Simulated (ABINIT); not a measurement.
# In2SbAs (P1) in ABINIT: single point with LDA

Aim: the single point of In2SbAs with LDA.

Program: ABINIT 10.8.3 (patched build). These are calculated values, not measurements. Logs are shortened: lines on timing, memory, paths and dates and some standing lists are left out, and cuts for length are marked. The log counts tension as positive stress, the text compression.

## 1. The structure

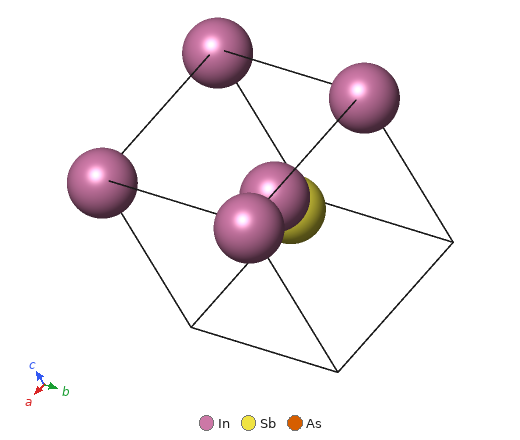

The structure, seen slightly off an axis (indium pink, antimony yellow, arsenic orange).

The cell comes from a database or a generator and needn't be the stable form of this composition.

## 2. Single point, LDA

Input file run.abi:

```
# Pseudopotentials
pp_dirpath "./"
pseudos "In.hgh, Sb.hgh, As.hgh"

# Structure
acell 3*1.0
rprim
     6.0178698825     2.6869705284    14.6888007266
    -2.7274385409     3.1652544280    13.5950147357
     2.0594216787    -5.2136395392    14.0288396345
ntypat 3
znucl 49 51 33
natom 4
typat 1 1 2 3
xred
     0.0060029400     0.0028052300     0.9729342800
     0.4665940500     0.4972103200     0.5595085200
     0.3582581900     0.3940989500     0.3520436800
     0.9191448300     0.8558855000     0.8655135300
chkprim 0
chksymtnons 0
tolsym 1.0e-6

# Plane-wave basis
ecut 18.0

# k points
kptopt 1
ngkpt 5 5 5
nshiftk 1
shiftk 0.0 0.0 0.0

# Exchange and correlation
ixc 7

# Bands and occupations
nband 12
occopt 3
tsmear 0.00183747

# SCF cycle
nstep 100
tolvrs 1.0e-10

# Output
iomode 3
prtwf 0
prtden 0
prteig 0
prtebands 0
prtvol 2
```

Potentials or basis: HGH LDA.

The run is started by

```bash
abinit run.abi > log 2>&1
```

run.abo:

```text
.Version 10.8.3 of ABINIT
 Symmetries : space group P1 (#  1); Bravais aP (primitive triclinic)
================================================================================
 Values of the parameters that define the memory need of the present run
     intxc =       0    ionmov =       0      iscf =       7    lmnmax =       6
     lnmax =       6     mgfft =      64  mpssoang =       3    mqgrid =    3001
     natom =       4  nloc_mem =       1    nspden =       1   nspinor =       1
    nsppol =       1      nsym =       1    n1xccc =       0    ntypat =       3
    occopt =       3   xclevel =       1
       mpw =        3612          nfft =      230400          nkpt =          63
================================================================================
================================================================================

--------------------------------------------------------------------------------
------------- Echo of variables that govern the present computation ------------
--------------------------------------------------------------------------------
 -outvars: echo values of preprocessed input variables --------
            acell      1.0000000000E+00  1.0000000000E+00  1.0000000000E+00 Bohr
              amu      1.14820000E+02  1.21753000E+02  7.49215900E+01
          chkprim           0
      chksymtnons           0
             ecut      1.80000000E+01 Hartree
              ixc           7
         kptrlatt        5    0    0      0    5    0      0    0    5
          kptrlen      4.41320583E+01
            natom           4
            nband          12
            ngfft          64      60      60
             nkpt          63
            nstep         100
             nsym           1
           ntypat           3
           occopt           3
           prtden           0
        prtebands           0
           prteig           0
           prtvol           2
            prtwf           0
            rprim      6.0178698825E+00  2.6869705284E+00  1.4688800727E+01
                      -2.7274385409E+00  3.1652544280E+00  1.3595014736E+01
                       2.0594216787E+00 -5.2136395392E+00  1.4028839635E+01
          spgroup           1
           tolsym      1.00000000E-06
           tolvrs      1.00000000E-10
           tsmear      1.83747000E-03 Hartree
            typat      1  1  2  3
           xangst      1.0753705205E+00 -2.6710323642E+00  7.2896553277E+00
                       1.3780069138E+00 -4.7389996391E-02  1.1357489138E+01
                       9.5573473229E-01  1.9824237488E-01  8.2334303960E+00
                       2.6349724171E+00  3.5260923126E-01  1.9727229906E+01
            xcart      2.0321557676E+00 -5.0475196417E+00  1.3775452122E+01
                       2.6040556667E+00 -8.9554114287E-02  2.1462543949E+01
                       1.8060768930E+00  3.7462379507E-01  1.5558928525E+01
                       4.9793762177E+00  6.6633487656E-01  3.7279061745E+01
             xred      6.0029400000E-03  2.8052300000E-03  9.7293428000E-01
                       4.6659405000E-01  4.9721032000E-01  5.5950852000E-01
                       3.5825819000E-01  3.9409895000E-01  3.5204368000E-01
                       9.1914483000E-01  8.5588550000E-01  8.6551353000E-01
            znucl       49.00000   51.00000   33.00000

================================================================================

 chkinp: Checking input parameters for consistency.

================================================================================
== DATASET  1 ==================================================================

--- !DatasetInfo
iteration_state: {dtset: 1, }
dimensions: {natom: 4, nkpt: 63, mband: 12, nsppol: 1, nspinor: 1, nspden: 1, mpw: 3612, }
cutoff_energies: {ecut:  18.0, pawecutdg:  -1.0, }
electrons: {nelect:   1.60000000E+01, charge:   0.00000000E+00, occopt:   3.00000000E+00, tsmear:   1.83747000E-03, }
meta: {optdriver: 0, ionmov: 0, optcell: 0, iscf: 7, paral_kgb: 0, }
...

 Exchange-correlation functional for the present dataset will be:
  LDA: Perdew-Wang 92 LSD fit to Ceperley-Alder data - ixc=7
  J.P.Perdew and Y.Wang, PRB 45, 13244 (1992)

 Real(R)+Recip(G) space primitive vectors, cartesian coordinates (Bohr,Bohr^-1):
[... 295 lines left out ...]
  2.03E-17 2.49E-17 4.43E-17 6.07E-17 5.50E-17 5.97E-17 3.87E-17 5.06E-17
  5.24E-17 9.13E-17 7.58E-17 5.63E-11
  -0.4000 -0.2000  0.4000    1  8.51004E-11 kpt; spin; max resid(k); each band:
  1.86E-17 2.10E-17 3.92E-17 5.87E-17 5.34E-17 6.73E-17 4.25E-17 4.16E-17
  3.20E-17 9.55E-17 1.55E-14 8.51E-11
  -0.2000 -0.2000  0.4000    1  8.83238E-13 kpt; spin; max resid(k); each band:
  1.56E-17 1.76E-17 4.57E-17 4.57E-17 5.09E-17 4.23E-17 4.08E-17 4.23E-17
  3.85E-17 4.57E-17 3.85E-17 8.83E-13
 reduced coordinates (array xred) for    4 atoms
       0.006002940000      0.002805230000      0.972934280000
       0.466594050000      0.497210320000      0.559508520000
       0.358258190000      0.394098950000      0.352043680000
       0.919144830000      0.855885500000      0.865513530000
 rms dE/dt=  2.3480E-01; max dE/dt=  4.3607E-01; dE/dt below (all hartree)
    1      -0.234943524991     -0.112709815498     -0.099188170405
    2      -0.025770907640      0.386911627124      0.436072859721
    3      -0.099035660545     -0.178963036598     -0.224220804901
    4       0.359755775359     -0.095233752871     -0.112658405817

 cartesian coordinates (angstrom) at end:
    1      1.07537052048774    -2.67103236416523     7.28965532771637
    2      1.37800691378064    -0.04738999639123    11.35748913812347
    3      0.95573473228850     0.19824237487966     8.23343039602703
    4      2.63497241713441     0.35260923126443    19.72722990601538

 cartesian forces (hartree/bohr) at end:
    1      0.01341904180205     0.00973138936853     0.00871704531730
    2      0.05231985481307     0.03441267694243    -0.02597540848976
    3     -0.01144076690636    -0.01123929840961     0.01348549789478
    4     -0.05429812970876    -0.03290476790135     0.00377286527768
 frms,max,avg= 2.8034793E-02 5.4298130E-02  -6.741E-09  4.857E-09 -9.484E-08 h/b

 cartesian forces (eV/Angstrom) at end:
    1      0.69003487348044     0.50040816108613     0.44824849280453
    2      2.69039510637395     1.76957099697476    -1.33570920899120
    3     -0.58830788823882    -0.57794796159749     0.69345218316731
    4     -2.79212209161556    -1.69203119646340     0.19400853301936
 frms,max,avg= 1.4416070E+00 2.7921221E+00  -3.466E-07  2.498E-07 -4.877E-06 e/A
 length scales=  1.000000000000  1.000000000000  1.000000000000 bohr
              =  0.529177210544  0.529177210544  0.529177210544 angstroms
 Fermi (or HOMO) energy (hartree) =   0.00754   Average Vxc (hartree)=  -0.26763
 Eigenvalues (hartree) for nkpt=  63  k points:
 kpt#   1, nband= 12, wtk=  0.00800, kpt=  0.0000  0.0000  0.0000 (reduced coord)
  -0.40739   -0.33467   -0.18395   -0.07491   -0.04254   -0.01881   -0.01014   -0.00019
   0.01112    0.01941    0.08842    0.12009
      occupation numbers for kpt#   1
   2.00000    2.00000    2.00000    2.00000    2.00000    2.00000    1.99987    1.97070
   0.24947    0.00312    0.00000    0.00000
 kpt#   2, nband= 12, wtk=  0.01600, kpt=  0.2000  0.0000  0.0000 (reduced coord)
  -0.40079   -0.32719   -0.18538   -0.12075   -0.08625   -0.04162   -0.02081   -0.00215
   0.02918    0.05800    0.12523    0.13238
      occupation numbers for kpt#   2
   2.00000    2.00000    2.00000    2.00000    2.00000    2.00000    2.00000    1.98981
   0.00002    0.00000    0.00000    0.00000
 kpt#   3, nband= 12, wtk=  0.01600, kpt=  0.4000  0.0000  0.0000 (reduced coord)
  -0.38795   -0.31265   -0.19749   -0.17060   -0.09343   -0.06649   -0.04782   -0.04341
   0.04999    0.05930    0.11673    0.15701
      occupation numbers for kpt#   3
   2.00000    2.00000    2.00000    2.00000    2.00000    2.00000    2.00000    2.00000
[... 346 lines left out ...]
      occupation numbers for kpt#  61
   2.00000    2.00000    2.00000    2.00000    2.00000    2.00000    2.00000    2.00000
   0.00002    0.00000    0.00000    0.00000
 kpt#  62, nband= 12, wtk=  0.01600, kpt= -0.4000 -0.2000  0.4000 (reduced coord)
  -0.39597   -0.32714   -0.16595   -0.14916   -0.08784   -0.06996   -0.05370   -0.02874
   0.04567    0.08462    0.12446    0.14292
      occupation numbers for kpt#  62
   2.00000    2.00000    2.00000    2.00000    2.00000    2.00000    2.00000    2.00000
   0.00000    0.00000    0.00000    0.00000
 kpt#  63, nband= 12, wtk=  0.01600, kpt= -0.2000 -0.2000  0.4000 (reduced coord)
  -0.39394   -0.32355   -0.17735   -0.16018   -0.07983   -0.06094   -0.05261   -0.02943
   0.03390    0.07453    0.09666    0.14970
      occupation numbers for kpt#  63
   2.00000    2.00000    2.00000    2.00000    2.00000    2.00000    2.00000    2.00000
   0.00000    0.00000    0.00000    0.00000
 Total charge density [el/Bohr^3]
)     Maximum=    1.1205E-01  at reduced coord.    0.0938    0.7333    0.7667
)Next maximum=    1.1181E-01  at reduced coord.    0.1094    0.7333    0.7500
)     Minimum=    1.0614E-06  at reduced coord.    0.3594    0.3833    0.3667
)Next minimum=    1.0694E-06  at reduced coord.    0.3750    0.3833    0.3500
   Integrated=    1.6000E+01

--- !EnergyTerms
iteration_state     : {dtset: 1, }
comment             : Components of total free energy in Hartree
kinetic             :  5.41466437175340E+00
hartree             :  2.13266533609774E+00
xc                  : -4.31010659421660E+00
Ewald energy        : -1.39443968797640E+01
psp_core            :  1.22739737066056E+00
local_psp           : -7.53352462584666E+00
non_local_psp       :  9.60570578918447E-01
internal            : -1.60527304423971E+01
'-kT*entropy'       : -3.08772506428118E-04
total_energy        : -1.60530392149035E+01
total_energy_eV     : -4.36825450498620E+02
band_energy         : -2.51212835395441E+00
...

 Cartesian components of stress tensor (hartree/bohr^3)
  sigma(1 1)= -4.05570713E-05  sigma(3 2)=  6.71881975E-05
  sigma(2 2)=  1.82950178E-04  sigma(3 1)=  2.04492524E-04
  sigma(3 3)=  8.70806775E-05  sigma(2 1)= -1.91991259E-04

-Cartesian components of stress tensor (GPa)         [Pressure= -2.2505E+00 GPa]
- sigma(1 1)= -1.19323023E+00  sigma(3 2)=  1.97674502E+00
- sigma(2 2)=  5.38258007E+00  sigma(3 1)=  6.01637778E+00
- sigma(3 3)=  2.56200199E+00  sigma(2 1)= -5.64857787E+00

== END DATASET(S) ==============================================================
================================================================================

 -outvars: echo values of variables after computation  --------
            acell      1.0000000000E+00  1.0000000000E+00  1.0000000000E+00 Bohr
           etotal     -1.6053039215E+01
            fcart      1.3419041802E-02  9.7313893685E-03  8.7170453173E-03
                       5.2319854813E-02  3.4412676942E-02 -2.5975408490E-02
                      -1.1440766906E-02 -1.1239298410E-02  1.3485497895E-02
                      -5.4298129709E-02 -3.2904767901E-02  3.7728652777E-03
            rprim      6.0178698825E+00  2.6869705284E+00  1.4688800727E+01
                      -2.7274385409E+00  3.1652544280E+00  1.3595014736E+01
                       2.0594216787E+00 -5.2136395392E+00  1.4028839635E+01
           strten     -4.0557071309E-05  1.8295017790E-04  8.7080677541E-05
                       6.7188197546E-05  2.0449252445E-04 -1.9199125932E-04
           xangst      1.0753705205E+00 -2.6710323642E+00  7.2896553277E+00
                       1.3780069138E+00 -4.7389996391E-02  1.1357489138E+01
                       9.5573473229E-01  1.9824237488E-01  8.2334303960E+00
                       2.6349724171E+00  3.5260923126E-01  1.9727229906E+01
             xred      6.0029400000E-03  2.8052300000E-03  9.7293428000E-01
                       4.6659405000E-01  4.9721032000E-01  5.5950852000E-01
                       3.5825819000E-01  3.9409895000E-01  3.5204368000E-01
                       9.1914483000E-01  8.5588550000E-01  8.6551353000E-01
 Calculation completed.
```

It took 2.5 min on 1 thread of Intel Xeon 6975P-C (Granite Rapids), shared host; peak memory 0.14 GiB.

What came out:

```
Free energy                                           : -436.8255 eV
Pressure                                              : -2.3 GPa
Largest force                                         : 3.486 eV/Å
Band gap on the k mesh                                : none (metal or under the smearing width)
Valence electrons inside the program's atomic spheres : In 0.67; Sb 1.53; As 2.42
```

Forces in eV/Å, atoms in the order of the input:
```
In   0.690  0.500  0.448
In   2.690  1.770 -1.336
Sb  -0.588 -0.578  0.693
As  -2.792 -1.692  0.194
```

Levels at points of the mesh, in eV from the Fermi level:
```
           k point  band 4  band 5  band 6  band 7  band 8  band 9  band 10  band 11  band 12
(0.00, 0.00, 0.00)   -2.24   -1.36   -0.72   -0.48   -0.21    0.10     0.32     2.20     3.06
```

Caveat: HGH potentials are hard and often keep d shells in the core, so these values are rough; forces of over 1 eV/Å show positions far from the minimum, so gaps and moduli don't describe the material at rest. Spin-orbit coupling is left out, which matters for the levels of Sb.
